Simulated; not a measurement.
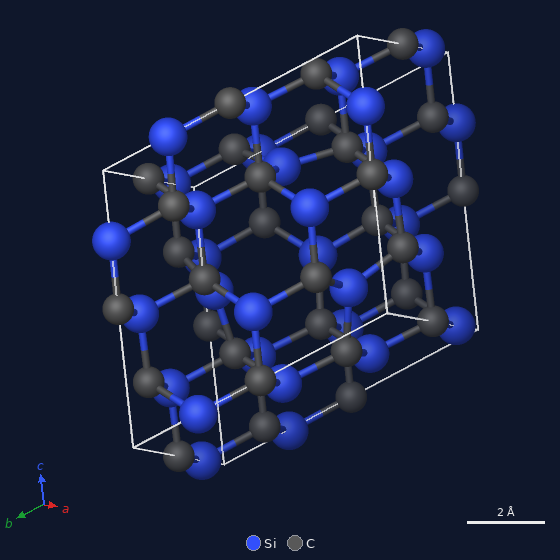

A ball-and-stick rendering, viewed from a general direction. The frame is the supercell; atoms at its boundary are shown with their periodic copies. The host is SiC, in a cell of 32 sites, and the cell carries a charge of +4.

**Describe the defect.**

A carbon vacancy. Around the empty site lie four Si at about 2.3 Å.

All computed values are from DFT PBE, scalar-relativistic, plane waves, PAW. Settings: a kinetic-energy cutoff of 420 eV, a 2×2×2 k-point grid, Gaussian smearing of 0.02 eV, collinear spins.

**Does the cell have a net magnetic moment?**

No net moment in this solution.

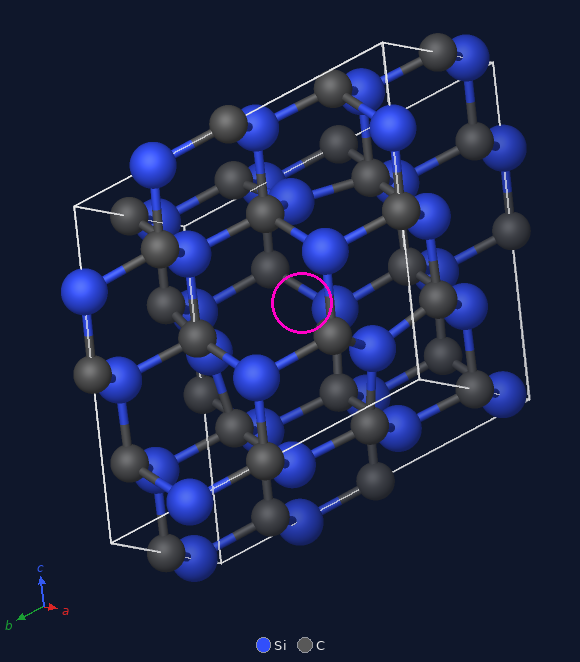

The same cell with a ring at the defect's site.

The atoms were relaxed in the host's cell with DFT PBE, scalar-relativistic, plane waves, PAW.

Time and hardware: the PBE relaxation behind this (31 atoms in its input) took 68 s (wall time) on 8 threads of Arm Neoverse V1, with a peak memory of 1.4 GiB. The machine was shared with other jobs. The program was a development build.
